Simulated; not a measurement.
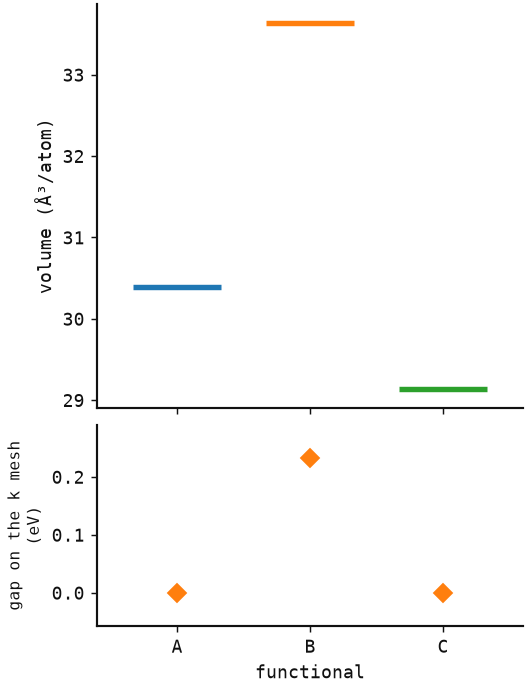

The plot gives the computed volume by functional, with the gap on the k mesh below, for Tl₂S, space group P-3m1 (No. 164). The labels are replaced by letters. In alphabetical order the cases are: PBE; PBE+D3(BJ); PBEsol.

The cell holds 3 atoms.

How it was computed, with an electronic-structure code: volume and cell lengths of one structure relaxed by several density functionals; plane waves with PAW datasets, Γ-centred k mesh. All runs: no spin polarisation.

occupations Gaussian; smearing width 0.01 eV.

The space group named is that of the starting cell.

Question: Which letter stands for which functional?

Answer: A: PBE+D3(BJ) (30.4 Å³/atom); B: PBE (33.6 Å³/atom); C: PBEsol (29.1 Å³/atom).

Limits of the calculation: a crossing between the sampled k points may be missed; narrow smearing for a metal; odd k mesh can miss points on the zone edge.

Timing: 3 of the runs behind this (inputs of 3 atoms) needed 12 to 54 s of wall time each, on one thread of Arm Neoverse V2. The hosts were shared with other jobs. The program was a development build.
